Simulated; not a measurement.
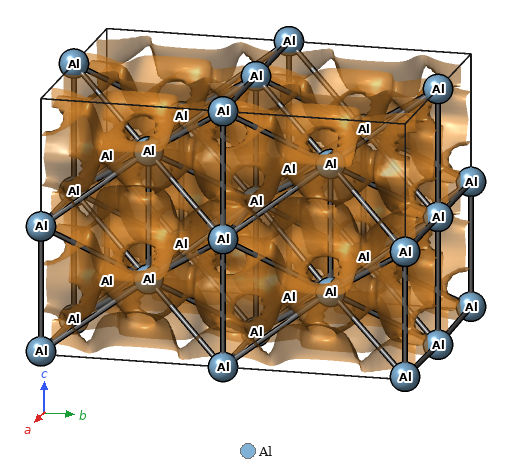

The picture shows: Al. Isosurface of the ELF at 0.55 (orange), seen slightly off an axis. Only the valence region is drawn (cores and ρ < 0.01 e/Å³ removed). Sticks mark near contacts.

Space group Imm2; changed on purpose from its base cell (atom 1 (Al) moved +0.067 A towards its neighbour atom 2 (Al) at 2.862 A); computed pressure about −4 GPa in this cell.

All numbers below come from DFT PBE+D3(BJ), scalar-relativistic, plane waves, PAW.

In a PAW calculation such maps are meaningful between the atoms, not at the nuclei.

The calculation's input:

```
crystal:
  lattice:
    - [-4.04796, 4.04796, 0.0]
    - [-4.04796, 0.0, 4.04796]
    - [0.0, 4.04796, 4.04796]
  atoms:
    - { symbol: Al, position: [-0.0116513064, 0.0, 0.0] }
    - { symbol: Al, position: [0.5, 0.0, 0.0] }
    - { symbol: Al, position: [0.0, 0.5, 0.0] }
    - { symbol: Al, position: [0.0, 0.0, 0.5] }
    - { symbol: Al, position: [0.5, 0.5, 0.0] }
    - { symbol: Al, position: [0.5, 0.0, 0.5] }
    - { symbol: Al, position: [0.0, 0.5, 0.5] }
    - { symbol: Al, position: [0.5, 0.5, 0.5] }
basis:
  ecutwfc: 420
kpoints:
  mp_grid: { grid: [10, 10, 10] }
hamiltonian:
  xc: pbe
  dispersion: d3bj
scf:
  occupations: { method: gaussian, width: 0.15 }
output:
  forces: true
  stress: true
  eigenvalues: true
  write_density: true
  write_potential: true
  elf: true
  volumetric_format: npy
```

Run with:

```sh
dft run input.yaml --threads 2 --pin off --max-ram 5120MiB --backend cpu --events-out ev --progress --plain --runs-dir out
```

Below, planes, directions and counts refer to the conventional cell (a = 5.72 Å, b = 8.10 Å, c = 5.72 Å, α = 90.00°, β = 90.00°, γ = 90.00°).

What do the ELF domains correspond to?

Answer. The ELF exceeds this value in one network that runs through the whole crystal, counted in one cell of 16 atoms. Regions shared between cells count once. There are no localised bonds or lone pairs at this value.

Values along some short contacts:
Al–Al (2.80 Å): the ELF peaks at about 0.65 between the atoms. Al–Al (2.86 Å): the ELF peaks at about 0.65 between the atoms.

The PBE+D3(BJ) single point behind this (8 atoms in its input) took 19 s on 2 threads of Intel Xeon Platinum 8259CL (Skylake/Cascade Lake), with a peak memory of 0.71 GiB. The host was shared, and the program was a development build.
